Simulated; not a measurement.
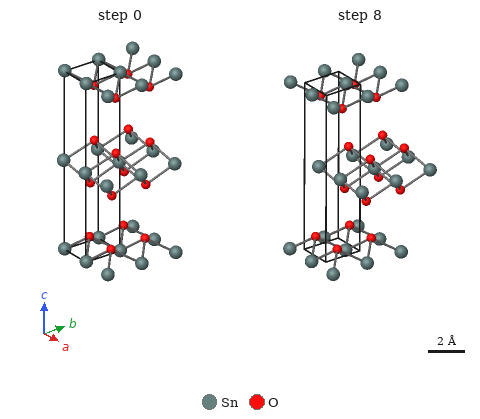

The structure of solid SnO$_{2}$ (set up in P1) before (left) and after (right) a relaxation, at one scale.

Style: ball-and-stick. Shown: the cell of the calculation, repeated 2 × 2 × 1 with one cell outlined, slightly off an axis.

Case: all atoms moved at random, sigma 0.02 Å for each component; relaxed back.

Theory: DFT LDA, scalar-relativistic, plane waves, PAW.

Input file:
```yaml
crystal:
  lattice:
    - [3.1699696622, 0.0, 0.0]
    - [-1.5849848311, 2.7452742567, 0.0]
    - [0.0, 0.0, 10.4142335761]
  atoms:
    - { symbol: Sn, position: [-0.0098922315, -0.0105273884, 0.4998034434] }
    - { symbol: Sn, position: [0.0096522058, 0.0094943005, 0.0030604553] }
    - { symbol: O, position: [0.6779263416, 0.3364747582, 0.4012549868] }
    - { symbol: O, position: [0.6533114522, 0.3273847286, 0.0986087972] }
    - { symbol: O, position: [0.3336465316, 0.6781615971, 0.5932292672] }
    - { symbol: O, position: [0.3353557004, 0.659012004, 0.9040430502] }
basis:
  ecutwfc: 420
kpoints:
  mp_grid: { grid: [12, 12, 2] }
hamiltonian:
  xc: lda
scf:
  occupations: { method: gaussian, width: 0.05 }
output:
  forces: true
  stress: true
  eigenvalues: true
relax:
  adjacent_minimum: "off"
  f_tol: 0.01
  max_steps: 80
  cell: { stress_tol: 0.1 }
```

Run as
```bash
dft run input.yaml --threads 1 --pin off --max-ram 2560MiB --backend cpu --events-out ev --progress --plain --runs-dir out
```

What changed between the two?

The run was cut off at its time limit before it had confirmed the relaxation, so the last structure need not be the relaxed one. The largest moves relative to the cell, 0.85 Å, are those of Sn1 and Sn2. Sn1 goes roughly along [2 3 0]. By element the largest moves are Sn 0.85 Å, O 0.81 Å. The volume changes by −6.4 %, with a 3.170 → 3.169 Å (0.0 %), b 3.170 → 3.171 Å (0.0 %), c 10.414 → 9.736 Å (−6.5 %), α 90.0° → 89.8°, β 90.0° → 89.8°, γ 120.0° → 119.9°. Some distances before and after: Sn1–O3 2.149 → 2.082 Å, Sn2–O4 2.028 → 2.080 Å, Sn1–O5 2.126 → 2.083 Å, Sn2–O4 (another image) 2.121 → 2.083 Å. Among the angles between lasting bonds that change: O3–Sn1–O5 83.7° → 80.7°, O3–Sn1–O5 177.2° → 180.0°, O5–Sn1–O5 101.5° → 99.2°. The space group stays P1 (No. 1). Over 8 geometry steps the energy falls by 31.2 meV per atom. The largest force component goes from 0.71 to 0.045 eV/Å. The pressure goes from −0.88 to 0.23 GPa.

Timing: the LDA cell relaxation behind this (6 atoms in its input) was stopped at its time limit after 7.4 min of wall time on one thread of Arm Neoverse V2, with a peak memory of 0.55 GiB. The host was shared, so the time is rough. The program was a development build.
